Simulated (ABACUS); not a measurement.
**A series of single points on YbSi2**

System: YbSi2 (P6/mmm, 3 atoms in the cell).
Method: Kohn-Sham DFT of a periodic cell, PBE, PseudoDojo NC SR 0.4.1 PBE standard, lanthanides 3+ (f in core), spin-polarised (ABACUS 3.10.1).

The 7 runs differ only in the geometry, by an even scaling of the cell at fixed fractional positions. The structure derives from an entry of the Crystallography Open Database.

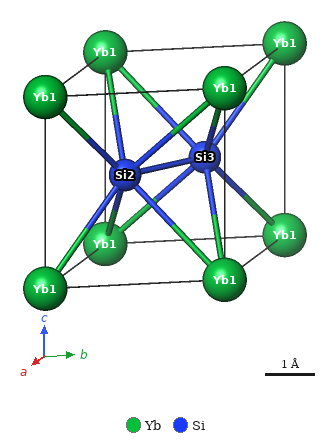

Figure 1. The structure of run 4 (ball-and-stick view of the cell of the calculation, seen slightly off an axis; atoms are numbered from 1 in the order of the input).

## Input file of run 4
```
INPUT_PARAMETERS
suffix              YbSi2
calculation         scf
basis_type          pw
pseudo_dir          ./
symmetry            1
dft_functional      pbe
ecutwfc             50
pseudo_rcut         10
nspin               2
nbands              14
ks_solver           dav
smearing_method     fd
smearing_sigma      0.00367493
scf_thr             1e-08
scf_nmax            100
mixing_type         broyden
mixing_beta         0.4
cal_force           1
cal_stress          1
kpar                4
```

## File STRU of run 4
```
ATOMIC_SPECIES
Yb 173.0540 Yb.upf
Si 28.0850 Si.upf

LATTICE_CONSTANT
1.8897261246

LATTICE_VECTORS
3.7710000000 0.0000000000 0.0000000000
-1.8855000000 3.2657817977 0.0000000000
0.0000000000 0.0000000000 4.0980000000

ATOMIC_POSITIONS
Direct

Yb
0.0
1
0.0000000000 0.0000000000 0.0000000000 1 1 1 mag 0

Si
0.0
2
0.6666666667 0.3333333333 0.5000000000 1 1 1 mag 0
0.3333333333 0.6666666667 0.5000000000 1 1 1 mag 0
```

## File KPT of run 4
```
K_POINTS
0
Gamma
8 8 7 0 0 0
```

Command:
```bash
OMP_NUM_THREADS=1 mpirun -np 4 abacus > log
```

Run 6 differs from it as follows:
```diff
-3.7710000000 0.0000000000 0.0000000000
--1.8855000000 3.2657817977 0.0000000000
-0.0000000000 0.0000000000 4.0980000000
+3.8206241118 0.0000000000 0.0000000000
+-1.9103120559 3.3087575392 0.0000000000
+0.0000000000 0.0000000000 4.1519272369
```

## Results, with one run withheld

```tsv
run	volume per atom (Å³)	free energy per atom, from the lowest run given (meV)	pressure (GPa)
1	15.813	186.06	24.91
2	16.150	137.42	20.95
3	16.486	96.76	17.34
4	16.823	63.31	14.06
5	17.159	36.44	11.09
6	17.496	?	?
7	17.832	0.00	5.99
```

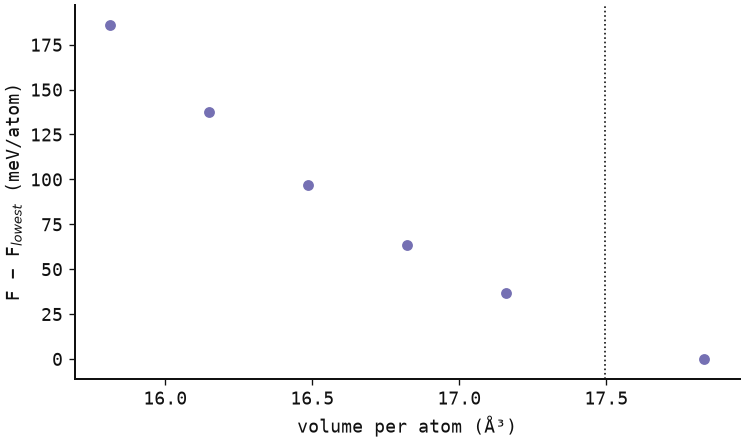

Figure 2. Free energy per atom of the runs given; the dotted line marks run 6.

Estimate the energy of run 6 from the others.

A cubic polynomial in V^(−2/3) (the Birch–Murnaghan form), fitted to the 6 runs given, misses them by at most 0.03 meV per atom. With x = V^(−2/3) − 0.15313 Å⁻², it reads F = 75.87 + 15904 x + 6.7299e+05 x² + 2.6333e+05 x³ (meV per atom). At run 6 it gives 15.48 meV per atom, and the run itself gives 15.54. The slope of the fit gives a pressure −dF/dV of 8.63 GPa there, and the run prints 8.39 GPa. The two needn't agree exactly: the fit is approximate, and the printed stress carries an error of its own. The fit has no minimum inside this range.

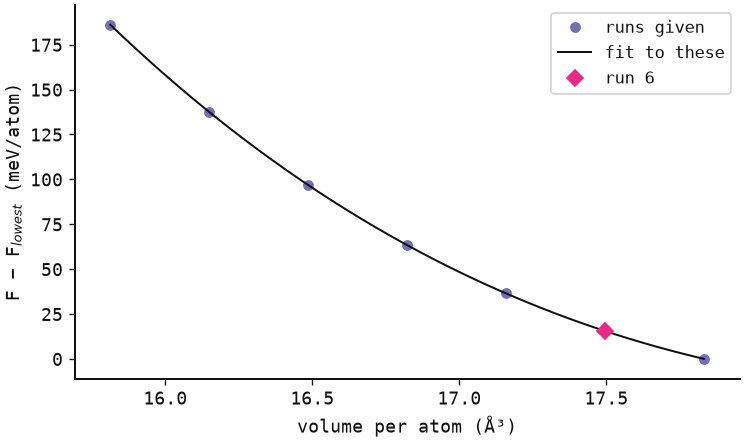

Figure 3. The fit and the withheld run.

## Some lines of the output (run 6)
```
[...]
 E_Fermi        0.8749682733         11.9045540854
 E_Fermi        0.8894417050         12.1014752274
 E_Fermi        0.8910983456         12.1240149787
 E_Fermi        0.8914296894         12.1285231421
 E_Fermi        0.8913458861         12.1273829397
 E_Fermi        0.8913978470         12.1280899035
 E_Fermi        0.8914335717         12.1285759638
 E_Fermi        0.8914486028         12.1287804726
 E_KS(sigma->0) -110.1625190440      -1498.8379650316
 E_Fermi        0.8914485856         12.1287802377
 final etot is -1498.8447569 eV
 EFERMI = 12.128780238 eV
 TOTAL-PRESSURE: 83.946875 KBAR
 !FINAL_ETOT_IS -1498.8447568759079331 eV
```

Notes: Points of doubt noted for this run: f electrons in core.

Run times: 7 timed runs behind this (PBE equation of state; inputs of 3 atoms) needed 6.8 to 13 s of wall time each (median 12 s), on 4 MPI ranks of AMD EPYC 7B13 (Zen 3). The hosts were shared with other jobs.
